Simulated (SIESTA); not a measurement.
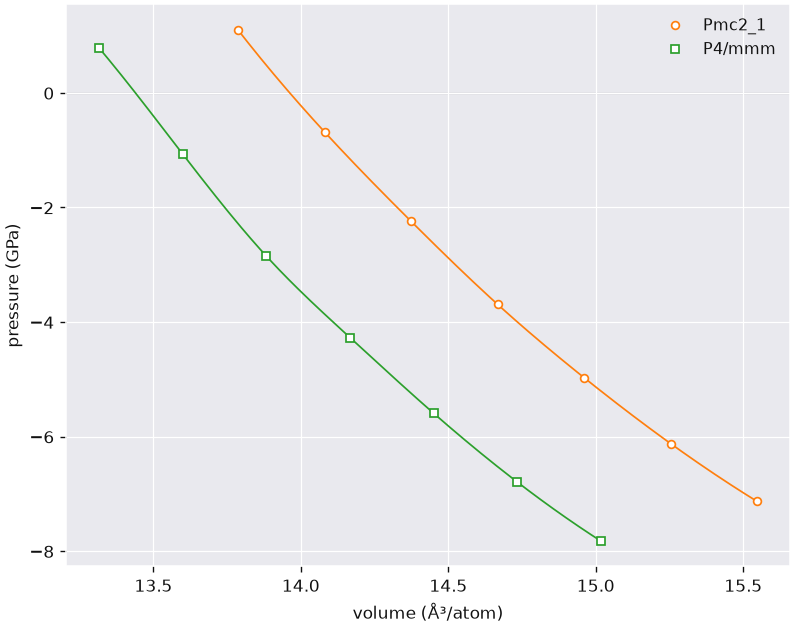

Computed with SIESTA 5.4.2: DFT in numerical atomic orbitals with pseudopotentials, no spin polarisation; energies at scaled volumes of the given cell, shape and fractions fixed, counted from the fit's minimum, third-order Birch-Murnaghan fit. Level: PBEsol.

- occupations: Fermi–Dirac
- smearing width: 0.05 eV
- potentials: PseudoDojo 0.4 standard, converted to PSML, two zetas on semicore shells

Caption: Pressure against volume, with one curve for each structure, for CaF₂.

Settings that differ: Pmc2_1: k mesh 6×5×4; P4/mmm: k mesh 7×7×9.

The fitted equilibrium volumes, smallest first, are P4/mmm 13.433, Pmc2_1 13.966 Å³/atom. The fitted bulk moduli, smallest first, are Pmc2_1 83.3, P4/mmm 92.4 GPa. For Pmc2_1, the pressure falls from 1.10 GPa at volume 13.79 Å³/atom to −7.13 GPa at 15.55 Å³/atom, and changes sign near 13.97 Å³/atom. For P4/mmm, the pressure falls from 0.78 GPa at volume 13.32 Å³/atom to −7.82 GPa at 15.02 Å³/atom, and changes sign near 13.44 Å³/atom.

Limits of the calculation: mulliken charges of long orbitals; shape and atomic fractions are frozen while scaling, which makes layered, chain and framework solids too stiff.

Of two timed runs behind this (PBEsol equation of state; inputs of 3 to 6 atoms), the shorter took 9.5 min of wall time and the longer 12 min, on one thread of AMD EPYC 7R43 (Zen 3) or Arm Neoverse V2. The hosts were shared with other jobs.
